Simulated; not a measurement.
**Run report: ZrO$_{2}$, single-point calculation (part 1 of 2)**

System: ZrO$_{2}$ (slab, 24 atoms in the cell).
Method: DFT r2SCAN, scalar-relativistic, plane waves, PAW, no spin polarisation.

The structure derives from an entry of the Crystallography Open Database. It belongs to a series of runs on one base structure; here: vacuum: 5. Figures and captions count atoms from 1; the log counts them from 0 in places.

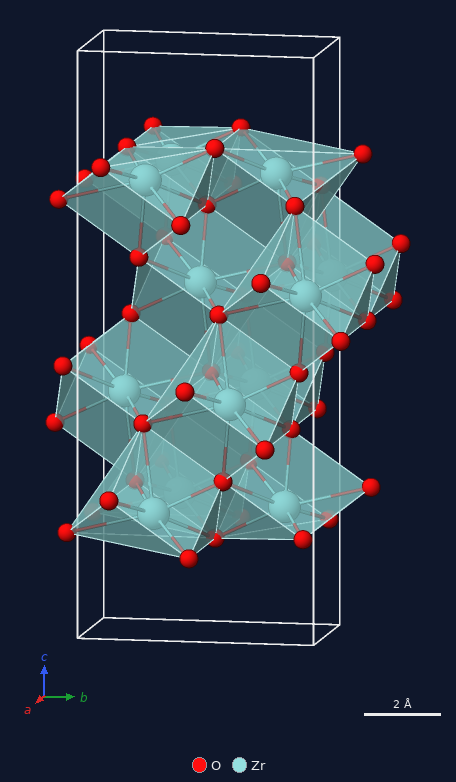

*The structure (polyhedral view of the cell of the calculation, seen slightly off an axis; polyhedra are completed across the faces of the cell). An atom can appear more than once, as a periodic image.*

Input
```yaml
crystal:
  lattice:
    - [3.6014526624, 0.0, 0.0]
    - [0.0, 6.3485152547, 0.0]
    - [0.0, 0.0, 15.6962258632]
  atoms:
    - { symbol: O, position: [0.5, 0.5274600944, 0.1592739568] }
    - { symbol: O, position: [0.0, 0.9552677448, 0.1793880611] }
    - { symbol: Zr, position: [0.0, 0.3218185595, 0.2165694362] }
    - { symbol: Zr, position: [0.5, 0.8218185595, 0.2165694362] }
    - { symbol: O, position: [0.5, 0.1883693742, 0.2537508114] }
    - { symbol: O, position: [0.0, 0.6161770246, 0.2738649157] }
    - { symbol: O, position: [0.5, 0.8492786539, 0.348227666] }
    - { symbol: O, position: [0.0, 0.2770863044, 0.3683417703] }
    - { symbol: Zr, position: [0.0, 0.643637119, 0.4055231454] }
    - { symbol: Zr, position: [0.5, 0.143637119, 0.4055231454] }
    - { symbol: O, position: [0.5, 0.5101879337, 0.4427045206] }
    - { symbol: O, position: [0.0, 0.9379955841, 0.4628186249] }
    - { symbol: O, position: [0.5, 0.1710972135, 0.5371813751] }
    - { symbol: O, position: [0.0, 0.5989048639, 0.5572954794] }
    - { symbol: Zr, position: [0.0, 0.9654556785, 0.5944768546] }
    - { symbol: Zr, position: [0.5, 0.4654556785, 0.5944768546] }
    - { symbol: O, position: [0.5, 0.8320064932, 0.6316582297] }
    - { symbol: O, position: [0.0, 0.2598141436, 0.651772334] }
    - { symbol: O, position: [0.5, 0.492915773, 0.7261350843] }
    - { symbol: O, position: [0.0, 0.9207234234, 0.7462491886] }
    - { symbol: Zr, position: [0.0, 0.2872742381, 0.7834305638] }
    - { symbol: Zr, position: [0.5, 0.7872742381, 0.7834305638] }
    - { symbol: O, position: [0.5, 0.1538250527, 0.8206119389] }
    - { symbol: O, position: [0.0, 0.5816327031, 0.8407260432] }
basis:
  ecutwfc: 500
kpoints:
  mp_grid: { grid: [7, 4, 1] }
hamiltonian:
  xc: r2scan
scf:
  occupations: { method: gaussian, width: 0.05 }
output:
  forces: true
  stress: true
  eigenvalues: true
efield:
  axis: 3
  dipole_correction: true
  ramp_width: 0.04
```

Run on 2 threads of Intel Xeon (Granite Rapids), 32 GiB of memory available, shared host.

Launched with:
```bash
dft run input.yaml --threads 2 --pin off --max-ram 5120MiB --backend cpu --events-out ev --progress --plain --runs-dir out
```

What the program printed
```
Engine: dft, x86_64-unknown-linux-gnu
Pseudopotentials: kind: paw
Pseudopotential: O, paw, valence charge 6, recommended cutoff 500 eV (meta_gga), O.paw
Pseudopotential: Zr, paw, valence charge 12, recommended cutoff 500 eV (meta_gga), Zr.paw
Functional definition: r2SCAN
  parameter k0 = 0.174
  parameter k1 = 0.065
  parameter a1 = 4.9479
  exchange = r2scan_x(k0 = k0, k1 = k1, a1 = a1)
  correlation = r2scan_c
Crystal: 24 atoms, lattice volume = 358.877 Å³
Basis set: ecut = 500 eV, 9171 PW (Γ), exchange–correlation on 108×192×480 points (64 copies of the dense FFT grid, shifted against one another)
Bands: 120, of which v1, the nominal top of the filled ones, is band 96 counted from 1 (95 counted from 0)
Symmetry: 2 space group operations
k-points: 12 of 28 (time reversal used)
Non-local potential: O, projectors of the file, l = 0: 2, l = 1: 2, l = 2: 1
Non-local potential: Zr, projectors of the file, l = 0: 3, l = 1: 2, l = 2: 2, l = 3: 2
PAW form: soft (Blöchl's): semilocal exchange-correlation on the pseudo side does not see the compensation charge
PAW frozen core: O, regenerated for the run's functional (the file was generated under x = pbe(κ = 0.804, μ = 0.2195149727645171), c = pbe(β = 0.06672455060314922))
PAW frozen core: Zr, regenerated for the run's functional (the file was generated under x = pbe(κ = 0.804, μ = 0.2195149727645171), c = pbe(β = 0.06672455060314922))
PAW one-centre angular grid: O, 302 points (default); XC on 160 Gauss nodes
PAW one-centre angular grid: Zr, 590 points (default); XC on 160 Gauss nodes
Initial density: superposition of atomic densities (neutral atoms: chi_scale 0, normalization atom), corrected by the library's trained network
Initial wavefunctions: pseudopotential atomic-orbital guess
Functional: x = r2scan, c = r2scan; τ floored in thin density (d = 2e-4 eV/Å³)
SCF iter   1: F=—  HF=-42700.837258 eV  |F-HF|=—  |Δ(HF+E_count)|=         —  Δρ=1.48e-2  dr2=1.04e0  dr2_τ=1.46e0  ethr=1.77e-3  p=0.000 e·Å  D=1.27e-11 V/Å  ΔV_dip=-0.00 eV  dr2_dipole=1.20e-9  V_vac-E_F(+/−)=4.38/4.44 eV  ⟨swp⟩=7.1  Hψ=5923  notcnv=0  defer=4
efield: sawtooth ramp at fractional position 0.9800 (placed from the atoms, in the widest stretch of the axis that holds none; the zero of the levels goes with the place), width 0.0400; the density the first Hamiltonian is built on has a dipole p = 0.000 e·Å; the dipole correction subtracts the counter field D = 1.27e-11 V/Å, which shifts the + side's vacuum level by -0.00 eV against the − side's; the planar-averaged density in the ramp window peaks in size at 1.7e-2 e/Å³
preconditioner: auto → Resta (q_TF=auto, 2.458 Å⁻¹)  ε∞=3.2  [insulator: Δε(μ)=4.306 eV  Ē_g=17.400 eV  σ=0.050 eV  W_gap=1.00  n_scr=94 (ndim 8)  ℏωp=26.0 eV  f_vac=0.214  D(μ)=0.00/eV (n_scr^D=0)  ε∞_Penn≈3.2  vacuum switching on, ρ_ref=2.2e-2 e/Å³]
SCF iter   2: F=—  HF=-42701.211266 eV  |F-HF|=—  |Δ(HF+E_count)|=   3.74e-1  Δρ=7.35e-3  dr2=7.98e-2  dr2_τ=4.89e-2  ethr=5.44e-4  p=-0.000 e·Å  D=-1.49e-5 V/Å  ΔV_dip=0.00 eV  dr2_dipole=4.00e-9  V_vac-E_F(+/−)=4.41/4.46 eV  ⟨swp⟩=2.1  Hψ=2425  notcnv=0  defer=214
SCF iter   3: F=—  HF=-42701.209291 eV  |F-HF|=—  |Δ(HF+E_count)|=   1.97e-3  Δρ=3.01e-3  dr2=2.13e-2  dr2_τ=2.65e-3  ethr=4.16e-5  p=-0.000 e·Å  D=-2.70e-5 V/Å  ΔV_dip=0.00 eV  dr2_dipole=1.49e-8  V_vac-E_F(+/−)=4.50/4.56 eV  ⟨swp⟩=2.0  Hψ=1906  notcnv=0  defer=214
SCF iter   4: F=—  HF=-42701.209962 eV  |F-HF|=—  |Δ(HF+E_count)|=   6.71e-4  Δρ=1.51e-3  dr2=6.20e-3  dr2_τ=9.02e-4  ethr=1.11e-5  p=-0.000 e·Å  D=-5.41e-6 V/Å  ΔV_dip=0.00 eV  dr2_dipole=1.65e-10  V_vac-E_F(+/−)=4.54/4.60 eV  ⟨swp⟩=2.1  Hψ=1974  notcnv=0  defer=214
SCF iter   5: F=—  HF=-42701.209386 eV  |F-HF|=—  |Δ(HF+E_count)|=   5.75e-4  Δρ=3.49e-4  dr2=2.00e-4  dr2_τ=5.15e-5  ethr=3.23e-6  p=-0.000 e·Å  D=-1.91e-7 V/Å  ΔV_dip=0.00 eV  dr2_dipole=1.84e-11  V_vac-E_F(+/−)=4.56/4.62 eV  ⟨swp⟩=2.0  Hψ=1826  notcnv=0  defer=214
SCF iter   6: F=—  HF=-42701.209520 eV  |F-HF|=—  |Δ(HF+E_count)|=   1.33e-4  Δρ=1.15e-4  dr2=4.06e-5  dr2_τ=4.90e-6  ethr=1.04e-7  p=-0.000 e·Å  D=-1.31e-6 V/Å  ΔV_dip=0.00 eV  dr2_dipole=4.43e-11  V_vac-E_F(+/−)=4.57/4.62 eV  ⟨swp⟩=2.0  Hψ=2315  notcnv=0  defer=214
SCF iter   7: F=—  HF=-42701.209254 eV  |F-HF|=—  |Δ(HF+E_count)|=   2.66e-4  Δρ=3.64e-5  dr2=4.43e-6  dr2_τ=5.53e-7  ethr=2.11e-8  p=-0.000 e·Å  D=-4.10e-7 V/Å  ΔV_dip=0.00 eV  dr2_dipole=5.16e-12  V_vac-E_F(+/−)=4.57/4.62 eV  ⟨swp⟩=2.0  Hψ=2098  notcnv=0  defer=214
SCF iter   8: F=—  HF=-42701.209254 eV  |F-HF|=—  |Δ(HF+E_count)|=   3.77e-7  Δρ=9.74e-6  dr2=2.77e-7  dr2_τ=3.30e-8  ethr=2.31e-9  p=-0.000 e·Å  D=-1.49e-7 V/Å  ΔV_dip=0.00 eV  dr2_dipole=4.67e-13  V_vac-E_F(+/−)=4.57/4.62 eV  ⟨swp⟩=2.0  Hψ=2276  notcnv=0  defer=214
SCF iter   9: F=-42701.209254 eV  HF=-42701.209254 eV  |F-HF|=2.58e-8  |Δ(HF+E_count)|=   1.58e-7  Δρ=4.11e-6  dr2=5.82e-8  dr2_τ=6.84e-9  ethr=5.21e-11  p=0.000 e·Å  D=3.96e-8 V/Å  ΔV_dip=-0.00 eV  dr2_dipole=8.16e-15  V_vac-E_F(+/−)=4.57/4.62 eV  ⟨swp⟩=15.0  Hψ=7648  notcnv=0
WARN: efield: at this solve's end the planar-averaged density reaches 1.74e-2 e/Å³ inside the ramp window [0.9163, 0.0837] (bound 1e-5 e/Å³); the window's nearer edge stands 1.19 Å from this solve's nearest atom along the axis. Its work functions, free energy, forces, stress, dipole, levels and responses can be off, and this figure does not tell by how much. The cell may have no vacuum along `efield.axis`. A short vacuum, a low `basis.ecutwfc` or `basis.ecutrho_ratio` and negative occupations (`scf.occupations.method`) can put density there. See the manual's quickstart, § The vacuum guard
SCF 1 converged in 9 iterations: F = -42701.209254 eV  dr2 = 5.82e-8
  greatest PAW one-centre occupation: 0.990 electrons in one spin orbital (limit 2), on the Zr atom at site 9 (counted from 0), in its partial waves of l = 1
```

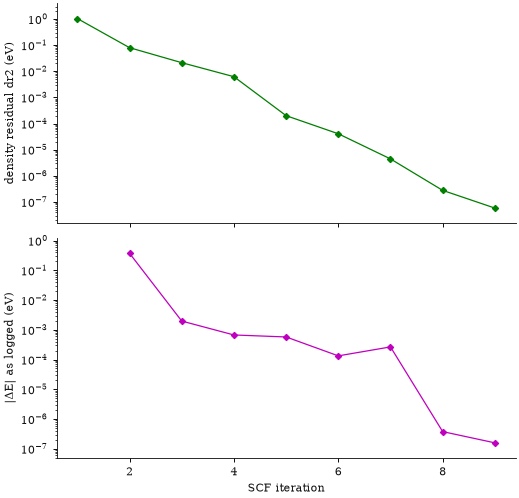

*Convergence of the self-consistent field: density residual dr2 and size of the energy change against the SCF iteration.*

The residual falls at every step.

```
SCF converged after 9 iterations
Free energy (F): -42701.209254 eV
Harris-Foulkes:  -42701.209254 eV  (|F-HF|=2.58e-8)
Internal energy: -42701.209254 eV  (E = F + TS)
E sigma→0 (E₀):  -42701.209254 eV
Fermi energy:    8.899445 eV
Dipole field:    D = -0.000000 V/Å  (p = -0.000000 e·Å, saw-weighted, corrected)
Work function:   Φ+ = 4.5682 eV (in doubt: plateau slope 1.5e0 eV/Å)   Φ− = 4.6240 eV (in doubt: plateau slope 1.0e0 eV/Å)
Levels:          The Fermi level and band energies are counted from a zero that moves with the ramp; work functions are not
Vacuum region:   at the solve's end the planar-averaged density reaches 1.74e-2 e/Å³ inside the ramp window [0.9163, 0.0837] (bound 1e-5 e/Å³)
--- Per-component energies (eV) ---
  E_band       = -1561.067182
  E_kinetic    = 5489.061397
  E_local      = -33973.596876  (includes V_loc(G=0)·N_el)
  E_nonlocal   = 1357.491982
  E_hartree    = 14988.814812
  E_xc         = -2435.564326
  E_vxc        = -3400.321299  (∫ρ·V_xc dr)
  E_paw        = -26314.601644  (= ΣΔE_a)
  E_vpaw       = -1220.174353  (= ΣTr[D̂ρ^β])
  E_aug_tail   = 0.016566  (compensation charges beyond the density's cutoff)
  E_vtau       = 208.812653  (kinetic-family band-sum trace: ∫τ·v_τ [+ j·A + Jᵃ·Aᵃ] dr)
  E_efield     = 0.000000  (sawtooth field / dipole correction)
  E_vefield    = 0.000000  (∫n·V_field dr)
  E_ewald      = -1811.002179
  E_core_change = -1.828988  (= ΣΔE_core)
  E_smearing   = -0.000000  (= −TS)
  E_closure    = 0.000000  (closes the sum)
  Σ components = -42701.209254   (vs F -42701.209254, Δ=0.00e0)
--- Forces (eV/Å), atoms counted from 1 ---
  atom   1  O      0.00000000    -0.46878144     0.08211161
  atom   2  O      0.00000000     0.83083803    -0.57756624
  atom   3  Zr     0.00000000     1.34343164     0.61089825
  atom   4  Zr     0.00000000    -1.48563075     0.07655282
  atom   5  O      0.00000000     0.13143985     0.03966033
  atom   6  O      0.00000000    -0.33722391     0.47434549
  atom   7  O      0.00000000     0.01218202     0.05317875
  atom   8  O      0.00000000     0.06651944    -0.48934673
  atom   9  Zr     0.00000000     0.05655648    -0.26832243
  atom  10  Zr     0.00000000    -0.14693784    -0.03771115
  atom  11  O      0.00000000    -0.07254885     0.00394806
  atom  12  O      0.00000000     0.08624880     0.03521137
  atom  13  O      0.00000000    -0.08624889    -0.03521069
  atom  14  O      0.00000000     0.07255069    -0.00394791
  atom  15  Zr     0.00000000     0.14693951     0.03771071
  atom  16  Zr     0.00000000    -0.05655675     0.26832213
  atom  17  O      0.00000000    -0.06651921     0.48934557
  atom  18  O      0.00000000    -0.01218226    -0.05317779
  atom  19  O      0.00000000     0.33722382    -0.47434594
  atom  20  O      0.00000000    -0.13144033    -0.03966166
  atom  21  Zr     0.00000000     1.48563230    -0.07655337
  atom  22  Zr     0.00000000    -1.34343243    -0.61089929
  atom  23  O      0.00000000    -0.83083779     0.57756671
  atom  24  O      0.00000000     0.46878166    -0.08211236
  max |Σ_I F_I| component: 3.78e-6 eV/Å
--- Stress (GPa, compression-positive) ---
       -5.804071       0.000000       0.000000
        0.000000      -7.808645      -0.272644
        0.000000      -0.272646      -0.996175
  P = ⅓ Tr σ = -4.8696 GPa (-48.696 kbar)
--- Band table (eV; the first three rows and the last of 12) ---
```

Timing: the r2SCAN single point behind this (24 atoms in its input) took 34 s of wall time on 2 threads of Intel Xeon 6975P-C (Granite Rapids). The machine was shared, so the time is rough. The program was a development build.
